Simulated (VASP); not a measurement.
## A series of single points on SnO2

System: SnO2 (Pnnm, 6 atoms in the cell).
Method: Kohn-Sham DFT of a periodic cell, PBE, VASP PAW PBE potentials, recommended, no spin polarisation (VASP 6.6.1).

The 7 runs differ only in the geometry, by an even scaling of the cell at fixed fractional positions. The structure derives from a Materials Project entry.

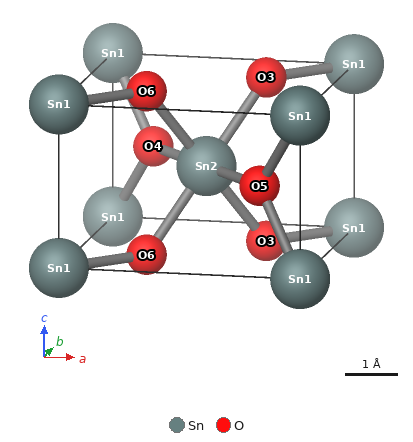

Figure 1. The structure of run 4 (ball-and-stick view of the cell of the calculation, seen at an oblique angle; atoms are numbered from 1 in the order of the input).

### INCAR of run 4
```
ALGO = Normal ; EDIFF = 1E-7
ENCUT = 520 ; GGA = PE
ISIF = 2 ; ISMEAR = -1
LASPH = T ; LCHARG = F
LREAL = F ; LWAVE = F
NBANDS = 35 ; NELM = 100
PREC = Accurate ; SIGMA = 0.05
```

### KPOINTS of run 4
```
k-points
0
Gamma
  6 6 8
```

### POSCAR of run 4
```
SnO2
1.0
    4.7880040000      0.0000000000      0.0000000000
    0.0000000000      4.8665820000      0.0000000000
    0.0000000000      0.0000000000      3.2408980000
Sn O
2 4
Direct
    0.0000000000      0.0000000000      0.0000000000
    0.5000000000      0.5000000000      0.5000000000
    0.7081450000      0.6789580000      0.0000000000
    0.2081450000      0.8210420000      0.5000000000
    0.7918550000      0.1789580000      0.5000000000
    0.2918550000      0.3210420000      0.0000000000
```

Command:
```bash
cat potpaw_PBE.64/Sn_d/POTCAR potpaw_PBE.64/O/POTCAR > POTCAR
mpirun -np 1 vasp_std > vasp.out
```

Lattice vectors (Å) and fractional positions of run 4:
```
   4.788004    0.000000    0.000000
   0.000000    4.866582    0.000000
   0.000000    0.000000    3.240898
Sn  0.000000  0.000000  0.000000
Sn  0.500000  0.500000  0.500000
O   0.708145  0.678958  0.000000
O   0.208145  0.821042  0.500000
O   0.791855  0.178958  0.500000
O   0.291855  0.321042  0.000000
```

Run 2 has the same physical settings and fractional positions; its lattice vectors (Å) are:
```
   4.723293    0.000000    0.000000
   0.000000    4.800809    0.000000
   0.000000    0.000000    3.197097
```

### Results, with one run withheld

| run | volume per atom (Å³) | free energy per atom, from the lowest run given (meV) | pressure (GPa) | gap on the mesh (eV) |
| --- | --- | --- | --- | --- |
| 1 | 11.831 | 30.14 | 13.05 | 1.43 |
| 2 | 12.083 | ? | ? | ? |
| 3 | 12.334 | 3.38 | 3.88 | 0.99 |
| 4 | 12.586 | 0.00 | 0.04 | 0.80 |
| 5 | 12.838 | 2.32 | −3.36 | 0.63 |
| 6 | 13.090 | 9.66 | −6.36 | 0.47 |
| 7 | 13.341 | 21.45 | −9.02 | 0.35 |

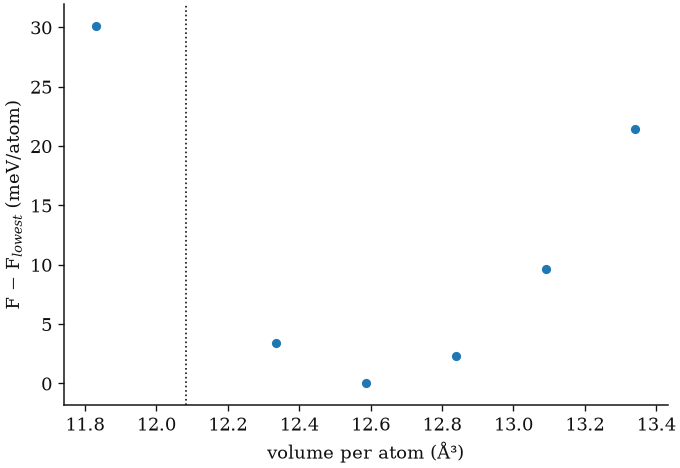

Figure 2. Free energy per atom of the runs given; the dotted line marks run 2.

Estimate the energy of run 2 from the others.

A cubic polynomial in V^(−2/3) (the Birch–Murnaghan form), fitted to the 6 runs given, misses them by at most 0.01 meV per atom. With x = V^(−2/3) − 0.18416 Å⁻², it reads F = 0.089249 − 439.56 x + 4.6339e+05 x² + 1.2716e+06 x³ (meV per atom). At run 2 it gives 13.13 meV per atom, and the run itself gives 13.15. The slope of the fit gives a pressure −dF/dV of 8.42 GPa there, and the run prints 8.20 GPa. The two needn't agree exactly: the fit is approximate, and the printed stress carries an error of its own. The fit has its minimum at 12.605 Å³ per atom, where V d²F/dV² gives 179 GPa. Cell shape and fractional positions are held, so this is the stiffness under even scaling; the relaxed bulk modulus wasn't computed. The gap on the mesh goes, without turning, from 1.43 eV in run 1 to 0.35 eV in run 7; run 2 has 1.20 eV. These are gaps of this functional on this mesh, which can miss the band edges; they aren't the measured gap.

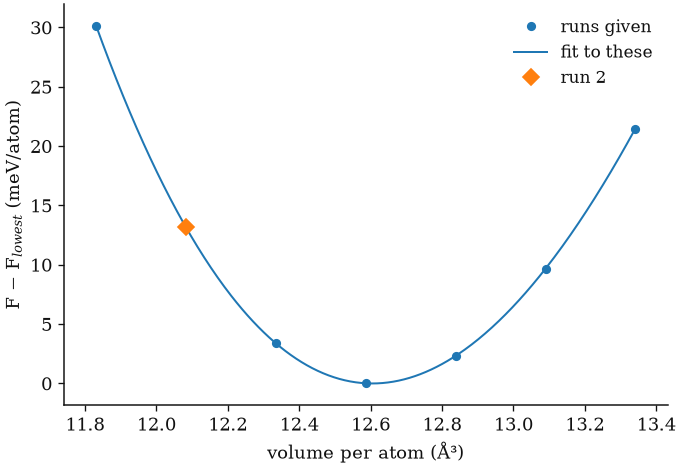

Figure 3. The fit and the withheld run.

### OSZICAR and lines of OUTCAR (run 2)
```
N       E                     dE             d eps       ncg     rms          rms(c)
DAV:   1     0.639749235437E+03    0.63975E+03   -0.25663E+04  6245   0.233E+03
DAV:   2     0.573995302826E+02   -0.58235E+03   -0.54901E+03  6048   0.609E+02
DAV:   3    -0.383198039231E+02   -0.95719E+02   -0.93628E+02  6057   0.207E+02
DAV:   4    -0.432986033295E+02   -0.49788E+01   -0.49410E+01  7091   0.507E+01
DAV:   5    -0.434275096890E+02   -0.12891E+00   -0.12871E+00  6991   0.862E+00    0.160E+01
DAV:   6    -0.371333835442E+02    0.62941E+01   -0.17525E+01  8899   0.640E+01    0.620E+00
DAV:   7    -0.372484764636E+02   -0.11509E+00   -0.20404E+00  6454   0.794E+00    0.321E+00
DAV:   8    -0.372262336927E+02    0.22243E-01   -0.16977E-01  8274   0.414E+00    0.752E-01
DAV:   9    -0.372190670771E+02    0.71666E-02   -0.35165E-02  9204   0.298E+00    0.130E-01
DAV:  10    -0.372197458191E+02   -0.67874E-03   -0.38333E-03  7199   0.492E-01    0.531E-02
DAV:  11    -0.372198627580E+02   -0.11694E-03   -0.19544E-04  7414   0.104E-01    0.150E-02
DAV:  12    -0.372198629774E+02   -0.21945E-06   -0.11241E-05  7734   0.239E-02    0.896E-03
DAV:  13    -0.372198613682E+02    0.16092E-05   -0.48668E-06  7815   0.378E-02    0.157E-03
DAV:  14    -0.372198613372E+02    0.30966E-07   -0.59388E-07  7086   0.583E-03
   1 F= -.37219861E+02 E0= -.37219861E+02  d E =-.928274E-07
[... from OUTCAR:]
  free energy    TOTEN  =       -37.21986134 eV
  energy without entropy =      -37.21986124  energy(sigma->0) =      -37.21986129
 E-fermi :   6.5353     XC(G=0): -11.1918     alpha+bet :-14.1026
  free  energy   TOTEN  =       -37.2198613372 eV
  energy  without entropy=      -37.2198612444  energy(sigma->0) =      -37.21986129
```

Wall time of the runs with 6 atoms in the input: PBE equation of state (6 runs), 2 to 2.6 min each; PBE single point, 2.3 min. They ran on one MPI rank of AMD EPYC 9R45 (Zen 5). This isn't a like-for-like benchmark. The hosts were shared with other jobs.
